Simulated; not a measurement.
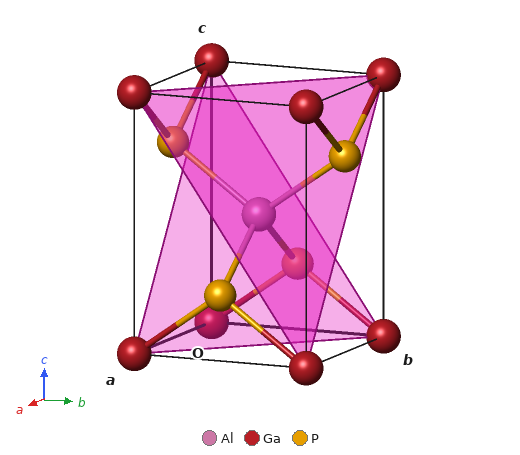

For AlGaP2, the input geometry of an electronic-structure calculation (not necessarily at equilibrium): every member of one family of equally spaced planes, hx + ky + lz = a whole number, that cuts the unit cell is shaded (one member passes through the origin O, touching the cell only at an edge or corner). Symmetry computed with spglib at a tolerance of 0.002 Å; standard conventional cell.

a = 3.865 Å, b = 3.865 Å, c = 5.456 Å, α = 90.00°, β = 90.00°, γ = 90.00°.

Q: Which (hkl) family is drawn?

A: (1 1 1); the opposite sign names the same planes. The member next to the origin meets the axes a at 1, b at 1, c at 1.

Q: What is the spacing?

A: d = 2.444 Å.

Q: Which atoms of the cell lie in these planes (within 0.03 Å)?

A: The Ga atom.

The PBEsol single point behind this (16 atoms in its input) took 5.7 s on 4 threads (processor not recorded). The program was a development build.
